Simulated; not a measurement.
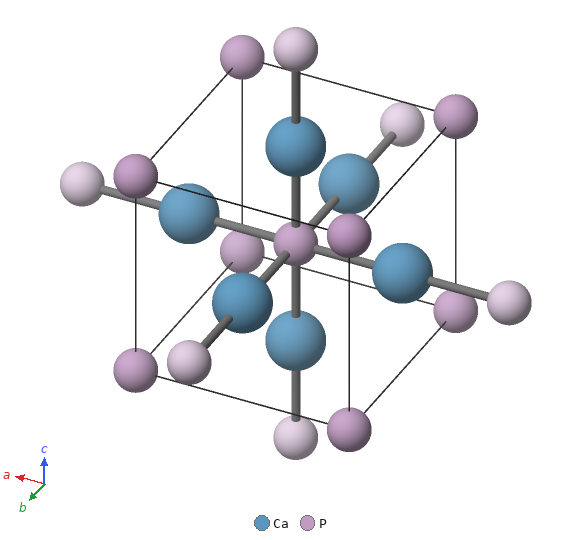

A ball-and-stick rendering, viewed from a general direction. The parallelepiped is the conventional unit cell. Atoms just outside the outline that bond to atoms inside are added, in fainter colours.

Describe the arrangement of the atoms.

Its composition is Ca$_{3}$P$_{2}$. The symmetry is that of P4/mmm (No. 123), on a primitive tetragonal lattice. Counting shared atoms by their share gives 3 Ca, 2 P, or 5 atoms. From the bonds in the picture, the coordination numbers come out as Ca 2 and P 0 to 6 (mean 3.0).

The cell started as a structure listed in the Materials Project. The cell was then strained or its atoms displaced on purpose. The program was used for an electronic-structure calculation on it.

The PBEsol single point behind this (5 atoms in its input) took 12 s on one thread (processor not recorded). The program was a development build.
